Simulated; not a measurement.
# Si12C12N2O: geometry relaxation (part 4 of 4)

Si12C12N2O (slab, 27 atoms in the cell); DFT PBE+D3(BJ), scalar-relativistic, plane waves, PAW, no spin polarisation; cutoff 420 eV, 3×3×1 k-mesh, Gaussian smearing of 0.05 eV. The structure derives from an entry of the Crystallography Open Database. The input holds or restrains some coordinates. It belongs to a series of runs on one base structure; here: 1 N2O a cell, tilted, over a hollow Si-C site.

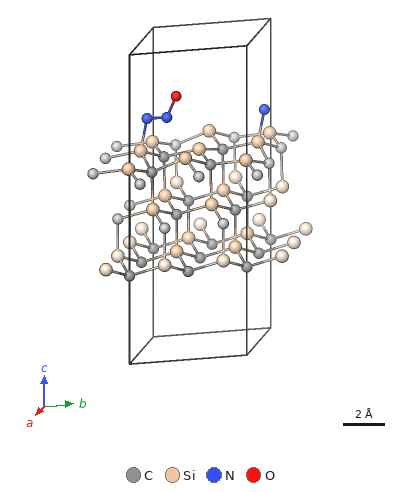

*The geometry at step 24 of the log (ball-and-stick view of the cell of the calculation, with the vacuum cut short, seen slightly off an axis; neighbours outside the cell are drawn fainter).*

## Trajectory as extended XYZ, continued
```
27
Lattice="6.1500 0.0000 0.0000 -3.0750 5.3261 0.0000 0.0000 0.0000 24.2991" Properties=species:S:1:pos:R:3:forces:R:3 step=17 energy=-11969.30507
C     3.0750    0.0000    8.0000    0.0784   0.0407   2.1302
C     1.5375    2.6630    8.0000   -0.0218  -0.0725   2.1581
C     0.0000    0.0000    8.0000    0.0844   0.0288   2.1335
C    -1.5375    2.6630    8.0000    0.0469  -0.0683   2.1646
Si   -1.5375    4.4384    8.6277    0.0074  -0.0168  -3.1822
Si    0.0000    1.7754    8.6277    0.0317   0.0447  -3.0069
Si    1.5375    4.4384    8.6277   -0.0431  -0.0568  -3.0840
Si    3.0750    1.7754    8.6277   -0.0129   0.0122  -3.1780
C     1.5375    4.4384   10.5107    0.0046  -0.1257   0.9323
C     3.0750    1.7754   10.5107   -0.0420   0.1773   0.9791
C    -1.5375    4.4384   10.5107   -0.0588  -0.0740   0.9737
C     0.0000    1.7754   10.5107   -0.1005   0.0211   1.0159
Si    0.0001    3.5412   11.1079    0.0002   0.0022  -0.0521
Si    1.5325    0.8931   11.0938   -0.0278   0.0043  -0.0347
Si    3.0737    3.5507   11.1092   -0.0283   0.0094  -0.0666
Si    4.6150    0.8907   11.0965   -0.0065  -0.0162   0.0542
C     3.0702    3.5342   13.0674   -0.0248  -0.0058   0.1865
C     4.5864    0.8845   13.0507    0.0966   0.0824  -0.0846
C    -0.0108    3.5402   13.0427    0.0100  -0.1376   0.1121
C     1.5434    0.8910   13.0412   -0.1392   0.0812   0.0226
Si    1.5279    2.6652   13.6900   -0.0092  -0.0335  -0.2510
Si    3.0621   -0.0246   13.5577   -0.0805   0.1127   0.3953
Si   -1.5426    2.6558   13.6984   -0.0530  -0.1359   0.0011
Si   -0.0059   -0.0088   13.4409    0.0497   0.0424  -0.1143
N    -0.1306    5.2706   15.3873   -0.7752  -1.1116  -0.1992
N     0.5216    5.9469   16.1212    1.9655   1.8893   1.2397
O     0.8384    6.1964   17.2789   -0.9514  -0.6941  -1.2442
27
Lattice="6.1500 0.0000 0.0000 -3.0750 5.3261 0.0000 0.0000 0.0000 24.2991" Properties=species:S:1:pos:R:3:forces:R:3 step=19 energy=-11969.79651
C     3.0750    0.0000    8.0000    0.0201  -0.0105   2.1727
C     1.5375    2.6630    8.0000    0.0495  -0.0449   2.1450
C     0.0000    0.0000    8.0000    0.0482  -0.0584   2.1946
C    -1.5375    2.6630    8.0000   -0.0452   0.0240   2.1562
Si   -1.5375    4.4384    8.6277    0.0072  -0.0505  -3.2325
Si    0.0000    1.7754    8.6277    0.0070   0.0444  -3.1231
Si    1.5375    4.4384    8.6277   -0.0121  -0.0543  -3.0795
Si    3.0750    1.7754    8.6277    0.0106   0.0492  -3.2313
C     1.5375    4.4384   10.5107   -0.1531  -0.1768   1.1694
C     3.0750    1.7754   10.5107   -0.0325   0.0856   1.0023
C    -1.5375    4.4384   10.5107   -0.0244  -0.1236   1.0620
C     0.0000    1.7754   10.5107   -0.1834   0.0798   0.9581
Si   -0.0056    3.5404   11.1169   -0.0284  -0.0011  -0.0596
Si    1.5285    0.8911   11.0787    0.0139  -0.0006  -0.0305
Si    3.0696    3.5495   11.1037    0.0171  -0.0010  -0.0303
Si    4.6113    0.8865   11.0941    0.0002   0.0220  -0.0611
C     3.0582    3.5216   13.1011   -0.0670  -0.1081   0.1128
C     4.5619    0.8587   13.0208    0.0029   0.0044   0.0355
C    -0.0607    3.5234   13.0860   -0.0168  -0.0381   0.1633
C     1.5150    0.8699   13.0252    0.0389   0.0213   0.1137
Si    1.4979    2.6418   13.5503    0.0386   0.0608  -0.1534
Si    3.0356   -0.0261   13.6534    0.0621   0.0125   0.1898
Si   -1.5777    2.5865   13.7281   -0.1070   0.0043   0.0262
Si   -0.0294   -0.0114   13.4202   -0.0181  -0.1108  -0.0824
N    -0.0911    5.3629   15.3964    0.4148   0.1309  -0.1364
N     0.5656    6.2980   15.9746   -0.2309  -0.0574   1.1589
O     0.6115    6.4406   17.2013    0.1887   0.2974  -1.4463
27
Lattice="6.1500 0.0000 0.0000 -3.0750 5.3261 0.0000 0.0000 0.0000 24.2991" Properties=species:S:1:pos:R:3:forces:R:3 step=20 energy=-11969.93463
C     3.0750    0.0000    8.0000    0.0032  -0.0180   2.1752
C     1.5375    2.6630    8.0000    0.0459  -0.0478   2.1413
C     0.0000    0.0000    8.0000    0.0453  -0.0675   2.2056
C    -1.5375    2.6630    8.0000   -0.0412   0.0269   2.1642
Si   -1.5375    4.4384    8.6277    0.0157  -0.0452  -3.2407
Si    0.0000    1.7754    8.6277    0.0167   0.0489  -3.1398
Si    1.5375    4.4384    8.6277   -0.0146  -0.0571  -3.0927
Si    3.0750    1.7754    8.6277    0.0055   0.0438  -3.2576
C     1.5375    4.4384   10.5107   -0.1753  -0.1910   1.2401
C     3.0750    1.7754   10.5107   -0.0393   0.0760   1.0015
C    -1.5375    4.4384   10.5107   -0.0316  -0.1286   1.0965
C     0.0000    1.7754   10.5107   -0.1443   0.0815   1.0198
Si   -0.0090    3.5399   11.1195    0.0160  -0.0025  -0.0103
Si    1.5299    0.8895   11.0799    0.0008   0.0051   0.0254
Si    3.0703    3.5479   11.1028   -0.0224   0.0110  -0.0385
Si    4.6110    0.8878   11.0895    0.0081  -0.0165   0.0424
C     3.0508    3.5045   13.1098   -0.0017   0.0428  -0.0313
C     4.5630    0.8559   13.0208    0.0444  -0.0383  -0.0952
C    -0.0715    3.5156   13.1077   -0.0219  -0.0117   0.0572
C     1.5192    0.8595   13.0407   -0.0043  -0.0335   0.0628
Si    1.4930    2.6362   13.5287   -0.0736  -0.0554  -0.0503
Si    3.0476   -0.0315   13.6677    0.0118  -0.0631  -0.3140
Si   -1.5936    2.5760   13.7465    0.0078  -0.1134   0.0352
Si   -0.0315   -0.0280   13.4024    0.0089   0.0586  -0.0323
N    -0.0010    5.3624   15.3912    0.3965   0.4479   0.7175
N     0.5758    6.3846   15.9253   -0.0899  -0.1347  -0.4314
O     0.6633    6.6069   17.1137    0.0335   0.1821  -0.2541
27
Lattice="6.1500 0.0000 0.0000 -3.0750 5.3261 0.0000 0.0000 0.0000 24.2991" Properties=species:S:1:pos:R:3:forces:R:3 step=22 energy=-11970.18402
C     3.0750    0.0000    8.0000   -0.0089  -0.0264   2.1796
C     1.5375    2.6630    8.0000    0.0521  -0.0587   2.1295
C     0.0000    0.0000    8.0000    0.0356  -0.0781   2.2179
C    -1.5375    2.6630    8.0000   -0.0358   0.0264   2.1734
Si   -1.5375    4.4384    8.6277    0.0215  -0.0391  -3.2585
Si    0.0000    1.7754    8.6277    0.0334   0.0487  -3.1582
Si    1.5375    4.4384    8.6277   -0.0136  -0.0695  -3.1214
Si    3.0750    1.7754    8.6277   -0.0066   0.0408  -3.3116
C     1.5375    4.4384   10.5107   -0.2164  -0.2692   1.2854
C     3.0750    1.7754   10.5107   -0.0562   0.0449   0.9790
C    -1.5375    4.4384   10.5107   -0.0199  -0.1354   1.1439
C     0.0000    1.7754   10.5107   -0.0746   0.0757   1.0629
Si   -0.0111    3.5375   11.1221   -0.0046   0.0056   0.0096
Si    1.5311    0.8882   11.0828   -0.0007  -0.0044   0.0295
Si    3.0693    3.5458   11.0977   -0.0006   0.0074  -0.0208
Si    4.6121    0.8855   11.0796   -0.0002  -0.0095   0.0210
C     3.0470    3.4873   13.1108    0.0277  -0.0261   0.0013
C     4.5685    0.8320   12.9918    0.0498  -0.0001  -0.0802
C    -0.0876    3.4928   13.1423   -0.0174  -0.0315   0.0860
C     1.5265    0.8399   13.0562   -0.0328  -0.0288  -0.0428
Si    1.4902    2.6192   13.5098   -0.1085  -0.0677   0.0189
Si    3.0646   -0.0460   13.6688   -0.0462  -0.0839  -0.0993
Si   -1.6173    2.5315   13.7539    0.0652  -0.1076  -0.0956
Si   -0.0278   -0.0459   13.4020    0.0240   0.0804   0.0491
N     0.1214    5.4662   15.3965    0.2720   0.3980   0.0637
N     0.6718    6.5712   15.7638   -0.0625   0.1085   0.1761
O     0.7751    6.9313   16.9250    0.1240   0.2001  -0.4455
27
Lattice="6.1500 0.0000 0.0000 -3.0750 5.3261 0.0000 0.0000 0.0000 24.2991" Properties=species:S:1:pos:R:3:forces:R:3 step=24 energy=-11970.42804
C     3.0750    0.0000    8.0000   -0.0122  -0.0282   2.1824
C     1.5375    2.6630    8.0000    0.0606  -0.0678   2.1208
C     0.0000    0.0000    8.0000    0.0456  -0.0631   2.2241
C    -1.5375    2.6630    8.0000   -0.0308   0.0241   2.1750
Si   -1.5375    4.4384    8.6277    0.0246  -0.0326  -3.2836
Si    0.0000    1.7754    8.6277    0.0434   0.0426  -3.1565
Si    1.5375    4.4384    8.6277   -0.0249  -0.0781  -3.1429
Si    3.0750    1.7754    8.6277   -0.0153   0.0287  -3.3551
C     1.5375    4.4384   10.5107   -0.2562  -0.3833   1.2648
C     3.0750    1.7754   10.5107   -0.0831   0.0485   0.9406
C    -1.5375    4.4384   10.5107   -0.0298  -0.1693   1.2018
C     0.0000    1.7754   10.5107   -0.0117   0.1502   1.0579
Si   -0.0114    3.5383   11.1272   -0.0162  -0.0063  -0.0244
Si    1.5311    0.8877   11.0817    0.0083  -0.0034   0.0259
Si    3.0671    3.5459   11.0961    0.0333  -0.0287  -0.0092
Si    4.6141    0.8822   11.0669   -0.0024   0.0150   0.0197
C     3.0420    3.4741   13.1102    0.0073  -0.1050   0.0725
C     4.5803    0.8129   12.9581   -0.0296   0.0468  -0.0407
C    -0.0963    3.4850   13.1837    0.0008  -0.0265   0.0478
C     1.5248    0.8268   13.0508    0.0129   0.0128  -0.0154
Si    1.4829    2.6026   13.5174   -0.0195  -0.0375  -0.0010
Si    3.0717   -0.0413   13.6652    0.1188   0.1406   0.2296
Si   -1.6272    2.4997   13.7339    0.0866  -0.1612  -0.0354
Si   -0.0242   -0.0581   13.4245   -0.0129   0.0413   0.0556
N     0.2045    5.6471   15.3761    0.1888   0.2017  -0.1818
N     0.8067    6.7666   15.6164   -0.3968   0.2213  -0.2080
O     0.8888    7.2522   16.7356    0.3117   0.2175  -0.1679
27
Lattice="6.1500 0.0000 0.0000 -3.0750 5.3261 0.0000 0.0000 0.0000 24.2991" Properties=species:S:1:pos:R:3:forces:R:3 step=26 energy=-11970.64888
C     3.0750    0.0000    8.0000   -0.0315  -0.0239   2.1803
C     1.5375    2.6630    8.0000    0.0572  -0.0661   2.1154
C     0.0000    0.0000    8.0000    0.0573  -0.0516   2.2377
C    -1.5375    2.6630    8.0000   -0.0210   0.0282   2.1740
Si   -1.5375    4.4384    8.6277    0.0227  -0.0271  -3.2976
Si    0.0000    1.7754    8.6277    0.0464   0.0431  -3.1666
Si    1.5375    4.4384    8.6277   -0.0228  -0.0811  -3.1526
Si    3.0750    1.7754    8.6277   -0.0161   0.0196  -3.3782
C     1.5375    4.4384   10.5107   -0.2434  -0.4457   1.2387
C     3.0750    1.7754   10.5107   -0.0852   0.0358   0.9031
C    -1.5375    4.4384   10.5107   -0.0328  -0.1648   1.2714
C     0.0000    1.7754   10.5107    0.0594   0.2232   1.0718
Si   -0.0117    3.5412   11.1287    0.0371   0.0212  -0.0277
Si    1.5319    0.8880   11.0843    0.0057   0.0013  -0.0090
Si    3.0680    3.5449   11.0966   -0.0264  -0.0014   0.0088
Si    4.6166    0.8817   11.0576   -0.0132  -0.0240  -0.0491
C     3.0439    3.4702   13.1100   -0.0206  -0.0056  -0.0367
C     4.5952    0.8139   12.9316   -0.0199  -0.0343   0.0429
C    -0.0930    3.5015   13.2283    0.0252   0.0256   0.0370
C     1.5259    0.8296   13.0465    0.0299   0.0190   0.0375
Si    1.4825    2.6016   13.5160    0.0100   0.0171  -0.0656
Si    3.0849   -0.0047   13.6830    0.0643   0.0911   0.1080
Si   -1.6225    2.4921   13.7021    0.0506   0.1240  -0.0467
Si   -0.0188   -0.0580   13.4482   -0.0106  -0.0273   0.0419
N     0.2574    5.8423   15.3562   -0.0099   0.1370  -0.0980
N     0.8735    6.9823   15.4566   -0.0440  -0.0157   0.1308
O     1.0440    7.5487   16.5420    0.1314   0.1834  -0.2749
27
Lattice="6.1500 0.0000 0.0000 -3.0750 5.3261 0.0000 0.0000 0.0000 24.2991" Properties=species:S:1:pos:R:3:forces:R:3 step=27 energy=-11970.71195
C     3.0750    0.0000    8.0000   -0.0333  -0.0241   2.1801
C     1.5375    2.6630    8.0000    0.0593  -0.0559   2.1141
C     0.0000    0.0000    8.0000    0.0630  -0.0448   2.2440
C    -1.5375    2.6630    8.0000   -0.0132   0.0376   2.1706
Si   -1.5375    4.4384    8.6277    0.0212  -0.0259  -3.3043
Si    0.0000    1.7754    8.6277    0.0451   0.0479  -3.1780
Si    1.5375    4.4384    8.6277   -0.0207  -0.0749  -3.1696
Si    3.0750    1.7754    8.6277   -0.0134   0.0175  -3.3972
C     1.5375    4.4384   10.5107   -0.2328  -0.4072   1.1714
C     3.0750    1.7754   10.5107   -0.0792   0.0446   0.8735
C    -1.5375    4.4384   10.5107   -0.0218  -0.1243   1.2918
C     0.0000    1.7754   10.5107    0.0976   0.2745   1.0945
Si   -0.0080    3.5465   11.1261    0.0107   0.0220  -0.0182
Si    1.5333    0.8896   11.0858   -0.0071  -0.0002  -0.0058
Si    3.0669    3.5475   11.0928    0.0054  -0.0216   0.0051
Si    4.6174    0.8812   11.0534   -0.0040   0.0017   0.0107
C     3.0514    3.4915   13.0957    0.0070  -0.0088  -0.0385
C     4.6085    0.8336   12.9279    0.0183   0.0208  -0.0273
C    -0.0772    3.5401   13.2436    0.0027  -0.0135   0.0148
C     1.5338    0.8498   13.0490   -0.0127   0.0461   0.0211
Si    1.4913    2.6251   13.5001    0.0074  -0.0227  -0.0867
Si    3.0991    0.0403   13.7013    0.0015   0.0129  -0.0896
Si   -1.6055    2.5257   13.6719    0.0559   0.0662  -0.0499
Si   -0.0102   -0.0403   13.4627    0.0024   0.0272   0.0429
N     0.2636    5.9568   15.3513    0.0387   0.1787   0.1147
N     0.9149    7.0835   15.3967   -0.0391  -0.0518   0.1437
O     1.1202    7.7028   16.4501    0.0412   0.0788  -0.1337
27
Lattice="6.1500 0.0000 0.0000 -3.0750 5.3261 0.0000 0.0000 0.0000 24.2991" Properties=species:S:1:pos:R:3:forces:R:3 step=29 energy=-11970.74468
C     3.0750    0.0000    8.0000   -0.0439  -0.0459   2.1788
C     1.5375    2.6630    8.0000    0.0514  -0.0279   2.1099
C     0.0000    0.0000    8.0000    0.0751  -0.0385   2.2687
C    -1.5375    2.6630    8.0000    0.0103   0.0763   2.1628
Si   -1.5375    4.4384    8.6277    0.0226  -0.0165  -3.2955
Si    0.0000    1.7754    8.6277    0.0300   0.0422  -3.1920
Si    1.5375    4.4384    8.6277   -0.0182  -0.0375  -3.1959
Si    3.0750    1.7754    8.6277    0.0066  -0.0009  -3.4131
C     1.5375    4.4384   10.5107   -0.1607  -0.2150   1.1509
C     3.0750    1.7754   10.5107   -0.0255   0.0205   0.8255
C    -1.5375    4.4384   10.5107   -0.0196  -0.0259   1.3030
C     0.0000    1.7754   10.5107    0.0958   0.3263   1.1222
Si   -0.0042    3.5572   11.1173    0.0108  -0.0348  -0.0002
Si    1.5339    0.8917   11.0867    0.0004   0.0120   0.0360
Si    3.0692    3.5506   11.0872   -0.0025  -0.0018   0.0496
Si    4.6189    0.8843   11.0586   -0.0017   0.0028   0.0729
C     3.0740    3.5412   13.0826   -0.0450   0.0423  -0.0786
C     4.6270    0.8813   12.9382    0.0250  -0.0104  -0.0871
C    -0.0596    3.6076   13.2736    0.0525  -0.0616   0.0277
C     1.5419    0.8913   13.0578   -0.0448  -0.0014  -0.1054
Si    1.5066    2.6752   13.3853   -0.0899   0.0776  -0.0117
Si    3.1134    0.1201   13.7300    0.0471  -0.0430  -0.0108
Si   -1.5838    2.5846   13.6586    0.1006   0.0387  -0.0453
Si    0.0010    0.0052   13.5254   -0.0263  -0.0185   0.0444
N     0.2449    6.1245   15.3708   -0.0322  -0.0412   0.0426
N     0.9318    7.2269   15.3696    0.0043   0.0038   0.0321
O     1.1359    7.9181   16.3815   -0.0215  -0.0219   0.0030
27
Lattice="6.1500 0.0000 0.0000 -3.0750 5.3261 0.0000 0.0000 0.0000 24.2991" Properties=species:S:1:pos:R:3:forces:R:3 step=31 energy=-11970.74778
C     3.0750    0.0000    8.0000   -0.0449  -0.0517   2.1757
C     1.5375    2.6630    8.0000    0.0458  -0.0282   2.1097
C     0.0000    0.0000    8.0000    0.0757  -0.0392   2.2709
C    -1.5375    2.6630    8.0000    0.0143   0.0770   2.1588
Si   -1.5375    4.4384    8.6277    0.0203  -0.0161  -3.2845
Si    0.0000    1.7754    8.6277    0.0255   0.0379  -3.1852
Si    1.5375    4.4384    8.6277   -0.0170  -0.0336  -3.1858
Si    3.0750    1.7754    8.6277    0.0097  -0.0019  -3.4024
C     1.5375    4.4384   10.5107   -0.1599  -0.2103   1.1348
C     3.0750    1.7754   10.5107   -0.0146   0.0214   0.8076
C    -1.5375    4.4384   10.5107   -0.0209  -0.0426   1.2887
C     0.0000    1.7754   10.5107    0.0700   0.2950   1.0868
Si   -0.0039    3.5547   11.1143   -0.0060   0.0047  -0.0024
Si    1.5334    0.8917   11.0859    0.0031  -0.0056   0.0070
Si    3.0688    3.5506   11.0890    0.0037   0.0009   0.0053
Si    4.6186    0.8841   11.0616   -0.0004   0.0005   0.0003
C     3.0687    3.5409   13.0757    0.0037  -0.0158  -0.0001
C     4.6254    0.8785   12.9361   -0.0095   0.0015   0.0043
C    -0.0616    3.6014   13.2757   -0.0025   0.0058   0.0062
C     1.5358    0.8870   13.0471    0.0149   0.0059   0.0029
Si    1.5012    2.6727   13.3738    0.0064  -0.0044  -0.0032
Si    3.1102    0.1148   13.7243   -0.0027   0.0055  -0.0006
Si   -1.5868    2.5824   13.6573   -0.0122  -0.0168   0.0020
Si   -0.0031    0.0020   13.5383    0.0006   0.0081   0.0184
N     0.2294    6.1119   15.3692    0.0171   0.0082  -0.0095
N     0.9134    7.2174   15.3726   -0.0111   0.0176   0.0120
O     1.1024    7.9100   16.3859   -0.0087  -0.0239  -0.0175
```

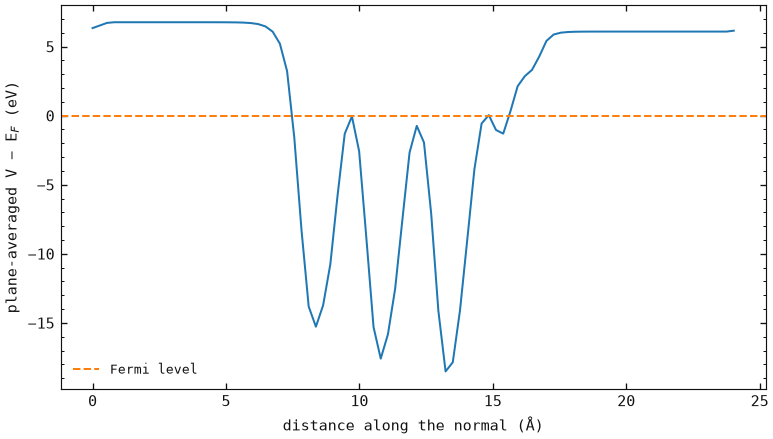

*Plane average of the electrostatic potential energy of an electron across the cell, from the Fermi level.*

The vacuum level lies 6.09 eV above the Fermi level on the upper side and 6.76 eV on the lower.

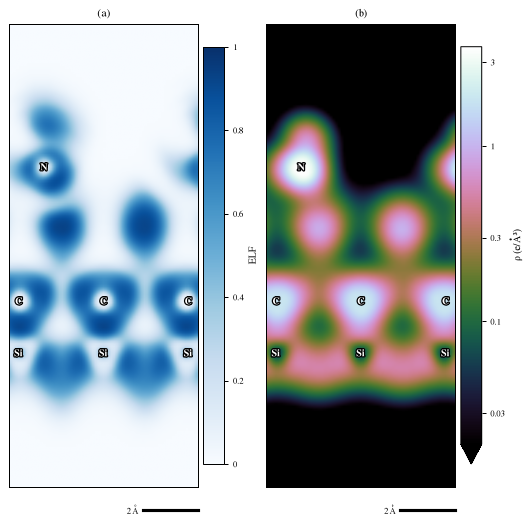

*(a) ELF; (b) valence electron density on the (010) plane of the calculation cell, a cut from vacuum to vacuum.*

Atoms in the plane: Si, C and N. The density dies away to nearly zero in the vacuum. The fields are those of the smooth PAW valence density.

## Summary

| quantity | value |
| --- | --- |
| outcome | converged under the restraints of the input |
| electrons treated | 112 |
| free energy | −11970.7478 eV |
| work function, top face | 6.09 eV |
| work function, bottom face | 6.76 eV |
| Fermi energy | −0.616 eV |
| gap on the k-point mesh | none (metallic) |
| final volume | 795.92 Å³ |
| work function (upper face) | 6.09 eV |
| largest force (length of the vector) at the end, held atoms and coordinates included | 3.402 eV/Å |
| hardware | 2 threads of Arm Neoverse V1, 24 GiB of memory available, shared host |
| wall time | 18 min (CPU time 35 min) |
| peak memory | 1.3 GiB |

## Notes

The program warns: the exchange-correlation potential is rough where the density is thin.
